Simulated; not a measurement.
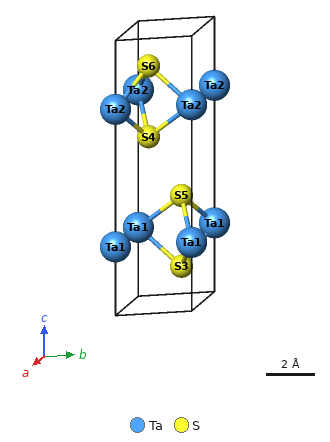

**Figure 1.** The structure as given in the input (ball-and-stick view of the cell of the calculation, seen slightly off an axis; atoms are numbered from 1 in the order of the input).

## Geometry relaxation, with input and output: TaS2 (part 1 of 2)

System: TaS2 (P6₃/mmc, 6 atoms in the cell).
Method: DFT PBE+D3(BJ), scalar-relativistic, plane waves, PAW, no spin polarisation.

The structure derives from an entry of the Crystallography Open Database. Figures and captions count atoms from 1; the log counts them from 0 in places.

### Input
```yaml
crystal:
  lattice:
    - [3.314, 0.0, 0.0]
    - [-1.657, 2.8700081881, 0.0]
    - [0.0, 0.0, 12.097]
  atoms:
    - { symbol: Ta, position: [0.0, 0.0, 0.25] }
    - { symbol: Ta, position: [0.0, 0.0, 0.75] }
    - { symbol: S, position: [0.3333333333, 0.6666666667, 0.1212] }
    - { symbol: S, position: [0.6666666667, 0.3333333333, 0.6212] }
    - { symbol: S, position: [0.3333333333, 0.6666666667, 0.3788] }
    - { symbol: S, position: [0.6666666667, 0.3333333333, 0.8788] }
basis:
  ecutwfc: 420
  ecutrho_ratio: 4
kpoints:
  mp_grid: { grid: [10, 10, 4] }
hamiltonian:
  xc: pbe
  dispersion: d3bj
scf:
  occupations: { method: gaussian, width: 0.05 }
output:
  forces: true
  stress: true
  eigenvalues: true
relax:
  f_tol: 0.01
  max_steps: 40
  cell: { stress_tol: 0.1, fix: [volume] }
```

Machine: 4 threads of AMD EPYC (Zen 3), 189 GiB of memory available, shared host.

Command:
```bash
dft run input.yaml --threads 4 --pin off --max-ram 10240MiB --backend cpu --events-out ev --progress --plain --runs-dir out
```

### Output
```
Engine: dft, x86_64-unknown-linux-gnu
Pseudopotentials: kind: paw
Pseudopotential: Ta, paw, valence charge 13, recommended cutoff 420 eV (normal), Ta.paw
Pseudopotential: S, paw, valence charge 6, recommended cutoff 420 eV (normal), S.paw
Functional definition: PBE
  parameter kappa = 0.804
  parameter beta = 0.06672455060314922
  exchange = pbe_x(kappa = kappa, mu = beta*pi^2/3)
  correlation = pbe_c(beta = beta)
Crystal: 6 atoms, lattice volume = 115.057 Å³
Basis set: ecut = 420 eV, 2261 PW (Γ), exchange–correlation on 48×48×162 points (8 copies of the dense FFT grid, shifted against one another)
Bands: 31, of which v1, the nominal top of the filled ones, is band 25 counted from 1 (24 counted from 0)
Symmetry: 24 space group operations
Space group: P63/mmc (ITA 194), of the structure as read, at distance tolerance 4.9e-5 Å
k-points: 42 of 400
Non-local potential: Ta, projectors of the file, l = 0: 3, l = 1: 2, l = 2: 2, l = 3: 1
Non-local potential: S, projectors of the file, l = 0: 2, l = 1: 2, l = 2: 2
PAW form: soft (Blöchl's): semilocal exchange-correlation on the pseudo side does not see the compensation charge
PAW one-centre angular grid: Ta, 590 points (default); XC on 64 Gauss nodes
PAW one-centre angular grid: S, 110 points (default); XC on 64 Gauss nodes
Initial density: superposition of atomic densities (neutral atoms: chi_scale 0, normalization atom), corrected by the library's trained network
Initial wavefunctions: pseudopotential atomic-orbital guess
Functional: x = pbe(κ = 0.804, μ = 0.2195149727645171), c = pbe(β = 0.06672455060314922)
SCF iter   1: F=—  HF=-23481.470569 eV  |F-HF|=—  |Δ(HF+E_count)|=         —  Δρ=3.41e-3  dr2=4.03e-3  ethr=1.77e-3  ⟨swp⟩=6.0  Hψ=5936  notcnv=0  defer=3
preconditioner: auto → Kerker (q_TF=auto, 2.374 Å⁻¹)  [metal: Δε(μ)=0.022 eV  Ē_g=8.245 eV  σ=0.050 eV  W_gap=0.24  n_scr=26 (ndim 8)  ℏωp=20.2 eV  f_vac=0.009  D(μ)=6.80/eV (n_scr^D=66)]
SCF iter   2: F=—  HF=-23481.475550 eV  |F-HF|=—  |Δ(HF+E_count)|=   4.98e-3  Δρ=2.00e-3  dr2=1.51e-3  ethr=8.06e-6  ⟨swp⟩=2.0  Hψ=2580  notcnv=0  defer=25
SCF iter   3: F=—  HF=-23481.479331 eV  |F-HF|=—  |Δ(HF+E_count)|=   3.78e-3  Δρ=1.61e-4  dr2=5.94e-5  ethr=3.02e-6  ⟨swp⟩=2.0  Hψ=1961  notcnv=0  defer=25
SCF iter   4: F=—  HF=-23481.479270 eV  |F-HF|=—  |Δ(HF+E_count)|=   6.11e-5  Δρ=7.64e-5  dr2=1.75e-5  ethr=1.19e-7  ⟨swp⟩=2.1  Hψ=1726  notcnv=0  defer=25
SCF iter   5: F=—  HF=-23481.479271 eV  |F-HF|=—  |Δ(HF+E_count)|=   9.40e-7  Δρ=1.61e-5  dr2=9.17e-7  ethr=3.51e-8  ⟨swp⟩=2.0  Hψ=1768  notcnv=0  defer=25
SCF iter   6: F=—  HF=-23481.479271 eV  |F-HF|=—  |Δ(HF+E_count)|=   2.58e-7  Δρ=5.01e-6  dr2=1.07e-7  ethr=1.83e-9  ⟨swp⟩=2.1  Hψ=1782  notcnv=0  defer=25
SCF iter   7: F=-23481.479271 eV  HF=-23481.479271 eV  |F-HF|=2.16e-9  |Δ(HF+E_count)|=   5.87e-8  Δρ=1.92e-6  dr2=1.04e-8  ethr=2.00e-10  ⟨swp⟩=8.7  Hψ=5185  notcnv=0
SCF 1 converged in 7 iterations: F = -23481.479271 eV  dr2 = 1.04e-8
  greatest PAW one-centre occupation: 0.999 electrons in one spin orbital (limit 2), on the Ta atom at site 1 (counted from 0), in its partial waves of l = 0
relax step   1: F+E_penalty+E_count = -23481.47927090 eV  Δ(F+E_penalty+E_count) = +0.000e0 eV  max|allowed force component| = 1.719e-1 eV/Å  Δτ_max = 0.0000 Å  P = -0.590 GPa  Ω = 115.057 Å³  fix = [volume]  reactions: volume -0.590 GPa  (7 SCF iters, dr2 threshold 1.00e-7 eV, accepted)
Initial density: handed on by an earlier stage of this run
Initial wavefunctions: those handed on with the density
iter 1 solved again at ethr=2.77e-6 eV; its pass at ethr=3.10e-3 eV (dr2=1.38e-3 eV) is discarded
SCF iter   1: F=—  HF=-23481.479418 eV  |F-HF|=—  |Δ(HF+E_count)|=         —  Δρ=1.01e-3  dr2=1.35e-3  ethr=2.77e-6  ⟨swp⟩=2.7  Hψ=7130  notcnv=0
preconditioner: auto → Kerker (q_TF=auto, 2.374 Å⁻¹)  [metal: Δε(μ)=0.023 eV  Ē_g=8.195 eV  σ=0.050 eV  W_gap=0.26  n_scr=26 (ndim 8)  ℏωp=20.2 eV  f_vac=0.009  D(μ)=6.43/eV (n_scr^D=66)]
SCF iter   2: F=—  HF=-23481.479202 eV  |F-HF|=—  |Δ(HF+E_count)|=   2.16e-4  Δρ=5.89e-4  dr2=5.20e-4  ethr=2.71e-6  ⟨swp⟩=1.0  Hψ=1302  notcnv=0
SCF iter   3: F=—  HF=-23481.478991 eV  |F-HF|=—  |Δ(HF+E_count)|=   2.11e-4  Δρ=1.16e-4  dr2=4.81e-5  ethr=1.04e-6  ⟨swp⟩=2.4  Hψ=1847  notcnv=0
SCF iter   4: F=—  HF=-23481.478986 eV  |F-HF|=—  |Δ(HF+E_count)|=   5.61e-6  Δρ=5.02e-5  dr2=5.55e-6  ethr=9.61e-8  ⟨swp⟩=2.2  Hψ=1816  notcnv=0
iter 5 did not close the SCF: its close was put off for the readings that it lacked (scf_convergence_deferred on its scf_iter line)
SCF iter   5: F=-23481.478987 eV  HF=-23481.478987 eV  |F-HF|=4.52e-9  |Δ(HF+E_count)|=   1.47e-6  Δρ=1.07e-5  dr2=4.35e-7  ethr=1.11e-8  ⟨swp⟩=2.0  Hψ=1820  notcnv=0
SCF iter   6: F=-23481.478987 eV  HF=-23481.478987 eV  |F-HF|=1.79e-8  |Δ(HF+E_count)|=   1.84e-7  Δρ=2.99e-6  dr2=1.29e-8  ethr=8.69e-10  ⟨swp⟩=3.5  Hψ=4926  notcnv=0
SCF 2 converged in 6 iterations: F = -23481.478987 eV  dr2 = 1.29e-8
relax step   2: F+E_penalty+E_count = -23481.47898725 eV  Δ(F+E_penalty+E_count) = +2.836e-4 eV  max|allowed force component| = 1.616e-1 eV/Å  Δτ_max = 0.0155 Å  P = -1.914 GPa  Ω = 115.057 Å³  energy of the carried Pulay correction = -3.030e-18 eV  fix = [volume]  (6 SCF iters, dr2 threshold 6.00e-7 eV, rejected (line search))
iter 1 solved again at ethr=1.25e-6 eV; its pass at ethr=3.10e-3 eV (dr2=6.23e-4 eV) is discarded
SCF iter   1: F=—  HF=-23481.482600 eV  |F-HF|=—  |Δ(HF+E_count)|=         —  Δρ=5.65e-4  dr2=5.50e-4  ethr=1.25e-6  ⟨swp⟩=3.3  Hψ=7241  notcnv=0
preconditioner: auto → Kerker (q_TF=auto, 2.374 Å⁻¹)  [metal: Δε(μ)=0.036 eV  Ē_g=8.220 eV  σ=0.050 eV  W_gap=0.38  n_scr=26 (ndim 8)  ℏωp=20.2 eV  f_vac=0.010  D(μ)=6.66/eV (n_scr^D=66)]
SCF iter   2: F=—  HF=-23481.482525 eV  |F-HF|=—  |Δ(HF+E_count)|=   7.56e-5  Δρ=3.33e-4  dr2=2.06e-4  ethr=1.10e-6  ⟨swp⟩=1.0  Hψ=1302  notcnv=0
SCF iter   3: F=—  HF=-23481.482476 eV  |F-HF|=—  |Δ(HF+E_count)|=   4.92e-5  Δρ=6.89e-5  dr2=1.83e-5  ethr=4.13e-7  ⟨swp⟩=2.1  Hψ=1753  notcnv=0
SCF iter   4: F=—  HF=-23481.482398 eV  |F-HF|=—  |Δ(HF+E_count)|=   7.80e-5  Δρ=2.93e-5  dr2=1.77e-6  ethr=3.65e-8  ⟨swp⟩=2.1  Hψ=1754  notcnv=0
SCF iter   5: F=—  HF=-23481.482400 eV  |F-HF|=—  |Δ(HF+E_count)|=   2.29e-6  Δρ=6.73e-6  dr2=1.48e-7  ethr=3.53e-9  ⟨swp⟩=2.0  Hψ=1838  notcnv=0
SCF iter   6: F=—  HF=-23481.482400 eV  |F-HF|=—  |Δ(HF+E_count)|=   8.22e-8  Δρ=1.98e-6  dr2=6.89e-9  ethr=2.96e-10  ⟨swp⟩=2.0  Hψ=1932  notcnv=0
SCF iter   7: F=—  HF=-23481.482400 eV  |F-HF|=—  |Δ(HF+E_count)|=   9.35e-9  Δρ=5.50e-7  dr2=4.23e-10  ethr=1.38e-11  ⟨swp⟩=2.0  Hψ=2002  notcnv=0
SCF iter   8: F=-23481.482400 eV  HF=-23481.482400 eV  |F-HF|=3.27e-11  |Δ(HF+E_count)|=  9.90e-10  Δρ=1.22e-7  dr2=2.12e-11  ethr=1.00e-12  ⟨swp⟩=5.4  Hψ=4752  notcnv=0
SCF 3 converged in 8 iterations: F = -23481.482400 eV  dr2 = 2.12e-11
relax step   3: F+E_penalty+E_count = -23481.48240002 eV  Δ(F+E_penalty+E_count) = -3.129e-3 eV  max|allowed force component| = 2.911e-2 eV/Å  Δτ_max = 0.0076 Å  P = -1.234 GPa  Ω = 115.057 Å³  energy of the carried Pulay correction = +6.060e-18 eV  fix = [volume]  reactions: volume -1.234 GPa  (8 SCF iters, accepted)
iter 1 solved again at ethr=2.74e-8 eV; its pass at ethr=3.10e-3 eV (dr2=1.37e-5 eV) is discarded
SCF iter   1: F=—  HF=-23481.482580 eV  |F-HF|=—  |Δ(HF+E_count)|=         —  Δρ=1.14e-4  dr2=1.41e-5  ethr=2.74e-8  ⟨swp⟩=2.4  Hψ=6548  notcnv=0
preconditioner: auto → Kerker (q_TF=auto, 2.374 Å⁻¹)  [metal: Δε(μ)=0.036 eV  Ē_g=8.213 eV  σ=0.050 eV  W_gap=0.38  n_scr=26 (ndim 8)  ℏωp=20.2 eV  f_vac=0.009  D(μ)=6.65/eV (n_scr^D=66)]
SCF iter   2: F=—  HF=-23481.482504 eV  |F-HF|=—  |Δ(HF+E_count)|=   7.61e-5  Δρ=6.54e-5  dr2=5.09e-6  ethr=2.74e-8  ⟨swp⟩=1.0  Hψ=1302  notcnv=0
SCF iter   3: F=—  HF=-23481.482503 eV  |F-HF|=—  |Δ(HF+E_count)|=   1.41e-6  Δρ=1.05e-5  dr2=2.22e-7  ethr=1.02e-8  ⟨swp⟩=2.5  Hψ=1933  notcnv=0
iter 4 did not close the SCF: its close was put off for the readings that it lacked (scf_convergence_deferred on its scf_iter line)
SCF iter   4: F=-23481.482503 eV  HF=-23481.482503 eV  |F-HF|=1.55e-8  |Δ(HF+E_count)|=   9.02e-9  Δρ=3.72e-6  dr2=3.67e-8  ethr=4.45e-10  ⟨swp⟩=2.1  Hψ=1838  notcnv=0
iter 5 did not close the SCF: its close was put off for the readings that it lacked (scf_convergence_deferred on its scf_iter line)
SCF iter   5: F=-23481.482503 eV  HF=-23481.482503 eV  |F-HF|=1.12e-9  |Δ(HF+E_count)|=   3.85e-9  Δρ=9.84e-7  dr2=3.62e-9  ethr=7.35e-11  ⟨swp⟩=2.1  Hψ=1723  notcnv=0
SCF iter   6: F=-23481.482503 eV  HF=-23481.482503 eV  |F-HF|=5.82e-11  |Δ(HF+E_count)|=  2.84e-10  Δρ=3.26e-7  dr2=4.08e-10  ethr=7.24e-12  ⟨swp⟩=2.1  Hψ=3807  notcnv=0
SCF 4 converged in 6 iterations: F = -23481.482503 eV  dr2 = 4.08e-10
relax step   4: F+E_penalty+E_count = -23481.48250275 eV  Δ(F+E_penalty+E_count) = -1.027e-4 eV  max|allowed force component| = 4.337e-4 eV/Å  Δτ_max = 0.0018 Å  P = -1.385 GPa  Ω = 115.057 Å³  fix = [volume]  reactions: volume -1.385 GPa  (6 SCF iters, dr2 threshold 5.30e-8 eV, accepted)
Initial wavefunctions: pseudopotential atomic-orbital guess (no wavefunctions were taken with the density)
iter 1 solved again at ethr=8.36e-8 eV; its pass at ethr=3.10e-3 eV (dr2=4.18e-5 eV) is discarded
SCF iter   1: F=—  HF=-23481.482579 eV  |F-HF|=—  |Δ(HF+E_count)|=         —  Δρ=1.32e-6  dr2=1.94e-9  ethr=8.36e-8  ⟨swp⟩=3.3  Hψ=9401  notcnv=0
eigensolver tolerance schedule: the retry pair's looser diagonalisation over-reported the residual by 21550.05 of it (diagonalisation noise at 1.39 of the residual, at the tolerance the schedule requests for it); recorded, not acted on — ethr = c·dr2/N_el stays at c = 1.0e-1
SCF iter   2: F=—  HF=-23481.482503 eV  |F-HF|=—  |Δ(HF+E_count)|=   7.54e-5  Δρ=6.07e-7  dr2=8.06e-10  ethr=3.88e-12  ⟨swp⟩=4.3  Hψ=3605  notcnv=0
SCF iter   3: F=—  HF=-23481.482503 eV  |F-HF|=—  |Δ(HF+E_count)|=  9.09e-11  Δρ=4.30e-7  dr2=4.91e-10  ethr=1.61e-12  ⟨swp⟩=1.0  Hψ=1302  notcnv=0
iter 4 did not close the SCF: its close was put off for the readings that it lacked (scf_convergence_deferred on its scf_iter line)
SCF iter   4: F=-23481.482503 eV  HF=-23481.482503 eV  |F-HF|=9.82e-11  |Δ(HF+E_count)|=  7.28e-12  Δρ=3.90e-7  dr2=1.55e-10  ethr=1.00e-12  ⟨swp⟩=2.0  Hψ=2016  notcnv=0
iter 5 did not close the SCF: its close was put off for the readings that it lacked (scf_convergence_deferred on its scf_iter line)
SCF iter   5: F=-23481.482503 eV  HF=-23481.482503 eV  |F-HF|=7.28e-11  |Δ(HF+E_count)|=  1.82e-11  Δρ=3.05e-7  dr2=1.08e-10  ethr=1.00e-12  ⟨swp⟩=1.0  Hψ=1302  notcnv=0
iter 6 did not close the SCF: its close was put off for the readings that it lacked (scf_convergence_deferred on its scf_iter line)
SCF iter   6: F=-23481.482503 eV  HF=-23481.482503 eV  |F-HF|=2.55e-11  |Δ(HF+E_count)|=  1.82e-11  Δρ=1.68e-7  dr2=3.80e-11  ethr=1.00e-12  ⟨swp⟩=1.0  Hψ=1302  notcnv=0
iter 7 did not close the SCF: its close was put off for the readings that it lacked (scf_convergence_deferred on its scf_iter line)
SCF iter   7: F=-23481.482503 eV  HF=-23481.482503 eV  |F-HF|=3.64e-12  |Δ(HF+E_count)|=  1.09e-11  Δρ=8.45e-8  dr2=1.06e-11  ethr=1.00e-12  ⟨swp⟩=1.0  Hψ=1302  notcnv=0
SCF iter   8: F=-23481.482503 eV  HF=-23481.482503 eV  |F-HF|=7.28e-12  |Δ(HF+E_count)|=    0.00e0  Δρ=4.13e-8  dr2=2.52e-12  ethr=1.00e-12  ⟨swp⟩=2.0  Hψ=3483  notcnv=0
SCF 5 converged in 8 iterations: F = -23481.482503 eV  dr2 = 2.52e-12
relax step   5: F+E_penalty+E_count = -23481.48250325 eV  Δ(F+E_penalty+E_count) = -5.004e-7 eV  max|allowed force component| = 4.358e-4 eV/Å  Δτ_max = 0.0000 Å  P = -1.386 GPa  Ω = 115.057 Å³  fix = [volume]  reactions: volume -1.386 GPa  stress off target by 1.70e-2 GPa on what of the cell is left free  SCF on the basis re-selected at this cell (its energy is not comparable with the rows above)  (8 SCF iters)
```

The PBE+D3(BJ) fixed-volume relaxation behind this (6 atoms in its input) needed 48 s (wall time) on 4 threads of AMD EPYC (Zen 3). The machine was shared, and the program was a development build.
